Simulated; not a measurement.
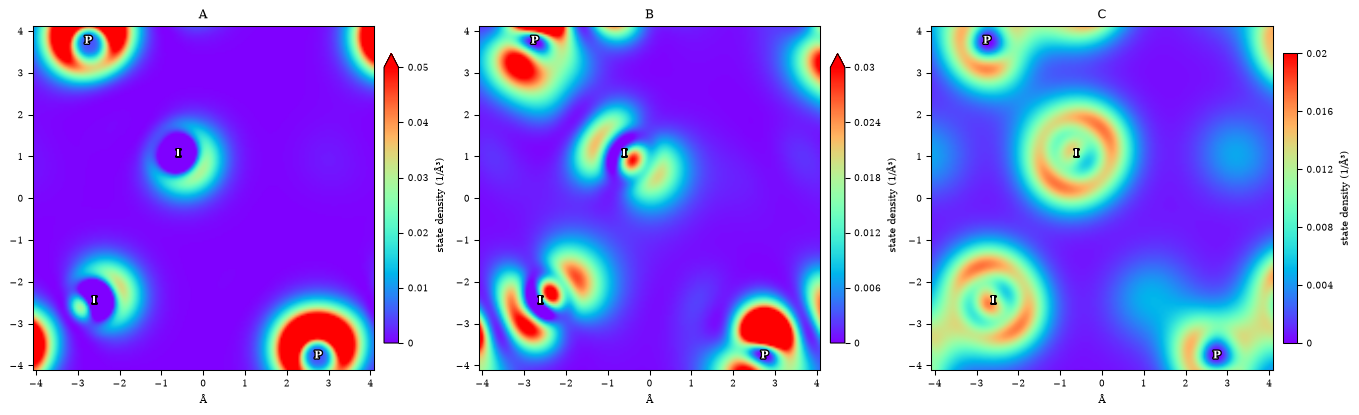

PI2: densities of the states in three energy windows, on the (111) plane of the conventional cell.

Space group P-1. Spin-orbit coupling, left out here, splits and shifts the levels of such heavy elements, by tenths of an eV up to several eV.

Method: DFT PBE, scalar-relativistic, plane waves, PAW.

Core electrons are frozen (PAW), so the fields are smoothed inside the atomic spheres.

> The windows, about the valence-band maximum, are −8.4 to −7.9 eV, −5.1 to 0.0 eV and +1.6 to +2.2 eV. Which panel shows which?

Panel A: −8.4 to −7.9 eV, a separate group of bands, mainly P 3s (55 %), I 5p (20 %) and I 5s (15 %).
Panel B: +1.6 to +2.2 eV, the bottom of the conduction band, mainly I 5p (50 %) and P 3p (45 %).
Panel C: −5.1 to 0.0 eV, the whole upper valence band, mainly I 5p (75 %) and P 3p (20 %).
The characters are Löwdin shares on a minimal set of atomic orbitals.

Cost: of two timed runs behind this (inputs of 6 atoms), the shorter took 20 s of wall time and the longer 37 s, on 2 threads of Arm Neoverse V2. The hosts were shared, so the times are rough. The program was a development build.
